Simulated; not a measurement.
**Run report: Al, single-point calculation**

System: Al (16 atoms in the cell).
Method: DFT PBE, scalar-relativistic, plane waves, PAW, no spin polarisation.

The structure derives from a Materials Project entry. It belongs to a series of runs on one base structure; here: the perfect crystal in a cell of 16 atoms.

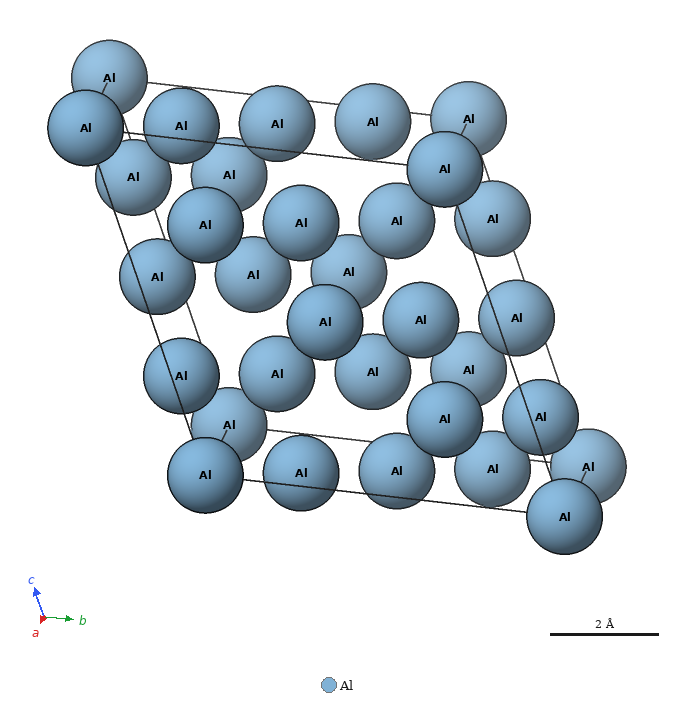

The input geometry (spheres-only view of the cell of the calculation, seen at an oblique angle).

The input:
```yaml
crystal:
  lattice:
    - [4.0416208963, 4.0416208963, -4.0416208963]
    - [-4.0416208963, -4.0416208963, -4.0416208963]
    - [-4.0416208963, 4.0416208963, 4.0416208963]
  atoms:
    - { symbol: Al, position: [0.25, 0.75, 0.0] }
    - { symbol: Al, position: [0.5, 0.5, 0.0] }
    - { symbol: Al, position: [0.75, 0.25, 0.0] }
    - { symbol: Al, position: [0.75, 0.75, 0.5] }
    - { symbol: Al, position: [0.0, 0.75, 0.25] }
    - { symbol: Al, position: [0.25, 0.5, 0.25] }
    - { symbol: Al, position: [0.5, 0.25, 0.25] }
    - { symbol: Al, position: [0.75, 0.0, 0.25] }
    - { symbol: Al, position: [0.0, 0.0, 0.0] }
    - { symbol: Al, position: [0.5, 0.75, 0.75] }
    - { symbol: Al, position: [0.75, 0.5, 0.75] }
    - { symbol: Al, position: [0.0, 0.5, 0.5] }
    - { symbol: Al, position: [0.25, 0.25, 0.5] }
    - { symbol: Al, position: [0.5, 0.0, 0.5] }
    - { symbol: Al, position: [0.0, 0.25, 0.75] }
    - { symbol: Al, position: [0.25, 0.0, 0.75] }
basis:
  ecutwfc: 420
  xc_grid: 2
kpoints:
  mp_grid: { grid: [5, 5, 5], shift: [0.0, 0.0, 0.0] }
hamiltonian:
  xc: pbe
scf:
  occupations: { method: gaussian, width: 0.1 }
output:
  forces: true
  stress: true
  eigenvalues: true
  write_density: true
  write_potential: true
  elf: true
  volumetric_format: npy
```

Run on 4 threads of Intel Xeon (Granite Rapids), 32 GiB of memory available, shared host.

Launched with:
```bash
dft run input.yaml --threads 4 --pin off --max-ram 8192MiB --backend cpu --events-out ev --progress --plain --runs-dir out
```

Output:
```
Engine: dft, x86_64-unknown-linux-gnu
Pseudopotentials: kind: paw
Pseudopotential: Al, paw, valence charge 3, recommended cutoff 420 eV (normal), Al.paw
Functional definition: PBE
  parameter kappa = 0.804
  parameter beta = 0.06672455060314922
  exchange = pbe_x(kappa = kappa, mu = beta*pi^2/3)
  correlation = pbe_c(beta = beta)
Crystal: 16 atoms, lattice volume = 264.075 Å³
Basis set: ecut = 420 eV, 5233 PW (Γ), exchange–correlation on 96×96×96 points (8 copies of the dense FFT grid, shifted against one another)
Bands: 40, of which v1, the nominal top of the filled ones, is band 24 counted from 1 (23 counted from 0)
Symmetry: 768 space group operations
Space group: Fm-3m (ITA 225), of the structure as read, at distance tolerance 6.4e-5 Å
k-points: 10 of 125
Non-local potential: Al, projectors of the file, l = 0: 2, l = 1: 2, l = 2: 1
PAW form: soft (Blöchl's): semilocal exchange-correlation on the pseudo side does not see the compensation charge
PAW one-centre angular grid: Al, 110 points (default); XC on 64 Gauss nodes
Initial density: superposition of atomic densities (neutral atoms: chi_scale 0, normalization atom), corrected by the library's trained network
Initial wavefunctions: pseudopotential atomic-orbital guess
Functional: x = pbe(κ = 0.804, μ = 0.2195149727645171), c = pbe(β = 0.06672455060314922)
SCF iter   1: F=—  HF=-8600.094238 eV  |F-HF|=—  |Δ(HF+E_count)|=         —  Δρ=5.04e-4  dr2=2.33e-4  ethr=1.77e-3  ⟨swp⟩=7.4  Hψ=1861  notcnv=0  defer=2
preconditioner: auto → Kerker (q_TF=auto, 2.053 Å⁻¹)  [metal: Δε(μ)=0.040 eV  Ē_g=6.752 eV  σ=0.100 eV  W_gap=0.22  n_scr=42 (ndim 8)  ℏωp=15.8 eV  f_vac=0.000  D(μ)=7.56/eV (n_scr^D=54)]
SCF iter   2: F=—  HF=-8600.095679 eV  |F-HF|=—  |Δ(HF+E_count)|=   1.44e-3  Δρ=2.82e-4  dr2=7.76e-5  ethr=4.86e-7  ⟨swp⟩=2.1  Hψ=694  notcnv=0  defer=4
SCF iter   3: F=—  HF=-8600.096480 eV  |F-HF|=—  |Δ(HF+E_count)|=   8.01e-4  Δρ=3.19e-5  dr2=1.83e-6  ethr=1.62e-7  ⟨swp⟩=2.0  Hψ=537  notcnv=0  defer=4
SCF iter   4: F=—  HF=-8600.096480 eV  |F-HF|=—  |Δ(HF+E_count)|=   2.31e-7  Δρ=8.89e-6  dr2=1.60e-7  ethr=3.81e-9  ⟨swp⟩=1.0  Hψ=316  notcnv=0  defer=4
iter 5 did not close the SCF: its close was put off for the readings that it lacked (scf_convergence_deferred on its scf_iter line)
SCF iter   5: F=-8600.096480 eV  HF=-8600.096480 eV  |F-HF|=2.00e-10  |Δ(HF+E_count)|=   1.30e-8  Δρ=8.70e-7  dr2=1.07e-9  ethr=3.34e-10  ⟨swp⟩=1.0  Hψ=316  notcnv=0  defer=4
SCF iter   6: F=-8600.096480 eV  HF=-8600.096480 eV  |F-HF|=5.46e-12  |Δ(HF+E_count)|=  2.91e-10  Δρ=7.83e-8  dr2=1.35e-11  ethr=2.22e-12  ⟨swp⟩=9.8  Hψ=2238  notcnv=0
SCF 1 converged in 6 iterations: F = -8600.096480 eV  dr2 = 1.35e-11
  greatest PAW one-centre occupation: 0.445 electrons in one spin orbital (limit 2), on the Al atom at site 15 (counted from 0), in its partial waves of l = 0
```

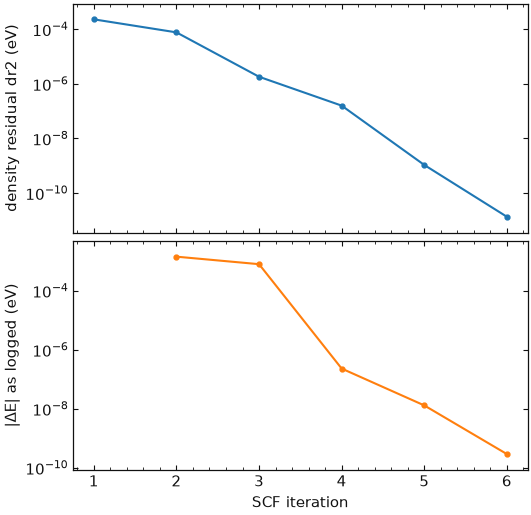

Convergence of the self-consistent field: density residual dr2 and size of the energy change against the SCF iteration. The residual falls at every step.

```
SCF converged after 6 iterations
Free energy (F): -8600.096480 eV
Harris-Foulkes:  -8600.096480 eV  (|F-HF|=5.46e-12)
Internal energy: -8600.058704 eV  (E = F + TS)
E sigma→0 (E₀):  -8600.077592 eV
Entropy (-TS):   -0.037776 eV (-2.361 meV/atom)
Fermi energy:    7.979907 eV
--- Per-component energies (eV) ---
  E_band       = 168.978063
  E_kinetic    = 364.258582
  E_local      = 158.419315  (includes V_loc(G=0)·N_el)
  E_nonlocal   = 164.683914
  E_hartree    = 1.681395
  E_xc         = -635.632745
  E_vxc        = -463.240970  (∫ρ·V_xc dr)
  E_paw        = -7477.340026  (= ΣΔE_a)
  E_vpaw       = -58.505528  (= ΣTr[D̂ρ^β])
  E_aug_tail   = -0.000036  (compensation charges beyond the density's cutoff)
  E_ewald      = -1176.129105
  E_smearing   = -0.037776  (= −TS)
  E_closure    = 0.000000  (closes the sum)
  Σ components = -8600.096480   (vs F -8600.096480, Δ=0.00e0)
--- Forces (eV/Å), atoms counted from 1 ---
  atom   1  Al    -0.00000000    -0.00000000     0.00000000
  atom   2  Al    -0.00000000    -0.00000000     0.00000000
  atom   3  Al     0.00000000     0.00000000     0.00000000
  atom   4  Al    -0.00000000    -0.00000000     0.00000000
  atom   5  Al    -0.00000000    -0.00000000     0.00000000
  atom   6  Al     0.00000000    -0.00000000     0.00000000
  atom   7  Al    -0.00000000    -0.00000000     0.00000000
  atom   8  Al    -0.00000000    -0.00000000    -0.00000000
  atom   9  Al    -0.00000000    -0.00000000     0.00000000
  atom  10  Al    -0.00000000    -0.00000000    -0.00000000
  atom  11  Al    -0.00000000    -0.00000000    -0.00000000
  atom  12  Al    -0.00000000    -0.00000000    -0.00000000
  atom  13  Al     0.00000000    -0.00000000    -0.00000000
  atom  14  Al     0.00000000    -0.00000000    -0.00000000
  atom  15  Al     0.00000000    -0.00000000     0.00000000
  atom  16  Al     0.00000000    -0.00000000    -0.00000000
  max |Σ_I F_I| component: 1.32e-27 eV/Å
--- Stress (GPa, compression-positive) ---
       -0.234814       0.000000      -0.000000
       -0.000000      -0.234814      -0.000000
        0.000000      -0.000000      -0.234814
  P = ⅓ Tr σ = -0.2348 GPa (-2.348 kbar)
--- Band table (eV; the first three rows and the last of 10) ---
  k-point 0: bands = ["-3.1837", "1.2742", "1.2742", "1.2742", "1.2742", "1.2742", "1.2742", "1.2742", "1.2742", "1.2742", "1.2742", "1.2742", "1.2742", "5.0237", "5.0237", "5.0237", "6.3373", "6.3373", "6.3373", "9.1755", "9.1755", "9.1755", "9.1755", "9.1755", "9.1755", "9.1755", "9.1755", "9.1755", "9.1755", "9.1755", "9.1755", "10.6909", "10.6909", "10.6909", "10.6909", "10.6909", "10.6909", "10.6909", "10.6909", "10.6909"]
  k-point 1: bands = ["-3.0026", "-0.3144", "0.5704", "0.5704", "0.5704", "0.5704", "1.4490", "1.4490", "2.3227", "2.3227", "2.3227", "2.3227", "3.1900", "3.9980", "3.9980", "5.1892", "6.5117", "7.4037", "7.4037", "7.4037", "7.4037", "7.6781", "7.6890", "7.6890", "9.0844", "9.0844", "9.0844", "9.0844", "9.1697", "9.3421", "9.3421", "10.7007", "10.8456", "10.8456", "11.0069", "11.1061", "11.1061", "11.1061", "11.1061", "11.8388"]
  k-point 2: bands = ["-2.4609", "-1.5626", "0.2171", "0.2171", "0.2171", "0.2171", "1.9711", "1.9711", "2.8318", "2.8318", "3.7029", "3.7029", "3.7029", "3.7029", "5.4074", "5.4291", "5.4291", "5.4291", "5.4291", "5.6860", "6.5153", "6.9906", "7.9721", "8.0255", "8.8091", "8.8091", "8.8091", "8.8091", "9.8162", "9.8162", "9.8421", "9.8421", "10.6751", "10.6751", "11.2474", "11.2474", "12.1508", "12.1508", "12.3406", "12.3406"]
  k-point 9: bands = ["-1.7417", "-0.8481", "-0.8481", "-0.8481", "-0.8481", "0.0394", "2.6703", "2.6703", "2.6703", "2.6703", "4.4149", "4.4149", "4.4149", "4.4149", "6.0296", "6.0296", "6.0296", "6.0296", "6.3494", "6.3494", "7.1797", "7.1797", "7.1797", "7.1797", "7.6737", "7.6737", "8.0109", "8.0109", "8.5560", "8.5560", "8.5560", "8.5560", "9.6365", "9.6365", "9.9057", "9.9057", "9.9057", "9.9057", "13.8128", "13.8368"]
```

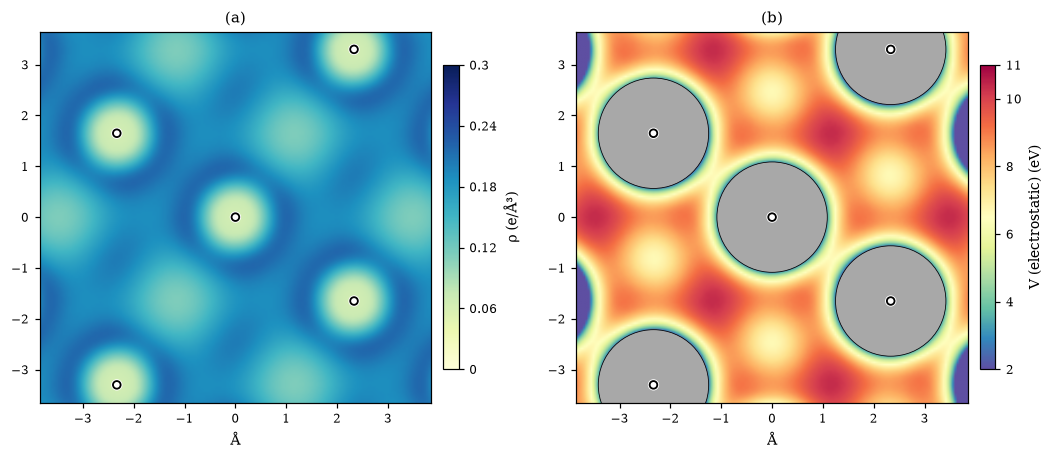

(a) valence charge density (pseudo); (b) electrostatic potential energy of an electron on the (100) plane of the calculation cell. Circles mark the nuclei in the plane (Al). Grey discs, where drawn, cover atomic cores. Atoms in the plane: Al. Al–Al (2.86 Å): the density is about 0.2 e/Å³ at the midpoint. Away from the nuclei the density in this plane falls to 0.11 e/Å³ at its lowest. Outside the cores the potential energy rises away from the atoms and is highest about 2.0 Å from the nearest atoms; outside the discs it spans about 8 eV, and its zero is arbitrary. The plotted fields are those of the smooth pseudo-waves, so they aren't physical inside the PAW spheres.

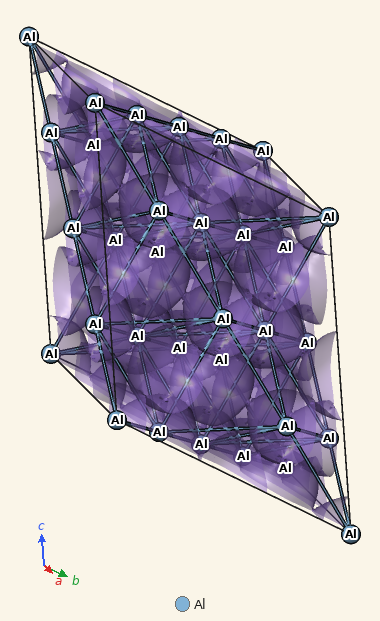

Isosurface of the electron localisation function at 0.5 (purple), seen slightly off an axis. Core shells and regions of very low density are left out. Sticks mark near contacts. The outline is the calculation cell. Values along some short contacts: Al–Al (2.86 Å): the ELF peaks at about 0.65 between the atoms.

Summary:

| quantity | value |
| --- | --- |
| outcome | converged |
| space group (tolerance 0.01 Å) | Fm-3m (225) |
| electrons treated | 48 |
| free energy | −8600.0965 eV |
| Fermi energy | 7.980 eV |
| gap on the k-point mesh | none (metallic) |
| pressure | −0.23 GPa |
| largest force (length of the vector) | under 0.001 eV/Å |
| wall time | 1.4 s (CPU time 4.7 s) |
| peak memory | 0.7 GiB |
